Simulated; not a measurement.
The calculation's input:

```
crystal:
  lattice:
    - [3.9558315499, 0.0, 0.0]
    - [-1.977915775, 3.4258506153, 0.0]
    - [0.0, 0.0, 6.5356714585]
  atoms:
    - { symbol: Ge, position: [0.3333333333, 0.6666666667, 0.000392] }
    - { symbol: Ge, position: [0.6666666667, 0.3333333333, 0.500392] }
    - { symbol: Si, position: [0.3333333333, 0.6666666667, 0.374607] }
    - { symbol: Si, position: [0.6666666667, 0.3333333333, 0.874607] }
hamiltonian:
  xc: pbesol
  pseudopotentials: { kind: paw }
kpoints:
  mp_grid: { grid: [8, 8, 4] }
scf:
  occupations: { method: fermi_dirac, width: 0.05 }
output:
  forces: true
  stress: true
  eigenvalues: true
  write_density: true
  write_potential: true
  elf: true
  volumetric_format: npy
```

Command:

```sh
dft run input.yaml --threads 2 --pin off --max-ram 5632MiB --backend cpu --events-out ev --progress --plain --runs-dir out
```

Below, planes, directions and counts refer to the conventional cell (a = 3.96 Å, b = 3.96 Å, c = 6.54 Å, α = 90.00°, β = 90.00°, γ = 120.00°).

Space group P6₃mc; a cell that goes back to a database of computed crystals (as listed there, or changed since), not necessarily the ambient phase; computed pressure about −3 GPa in this cell.

Method: Kohn-Sham DFT of a periodic cell, PBEsol, built-in PAW.

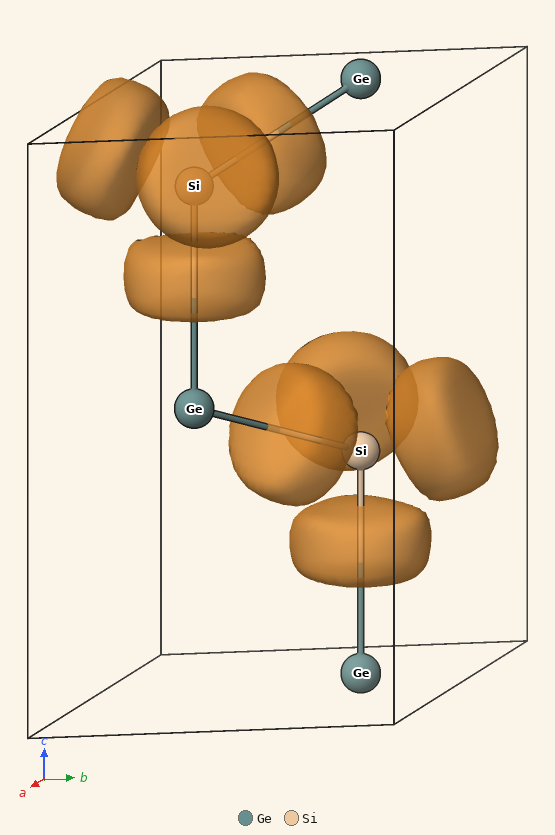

SiGe. Isosurface of the ELF at 0.7 (orange), seen slightly off an axis. Only the valence region is drawn (cores and ρ < 0.01 e/Å³ removed). Sticks mark near contacts.

### Identify the bonds, lone pairs and shells in this picture.

The surface consists of eight regions between bonded Ge–Si atoms (shared pairs), counted in one cell of 4 atoms. Any copies at cell faces, edges or corners count once.

Values along some short contacts:
Si–Ge (2.43 Å): the ELF peaks at about 0.90 between the atoms; a shared electron pair.

### Does the calculation give a band gap?

It is gapped, with a Kohn–Sham gap of 0.29 eV on the k-point mesh, an upper bound to the gap of this method.
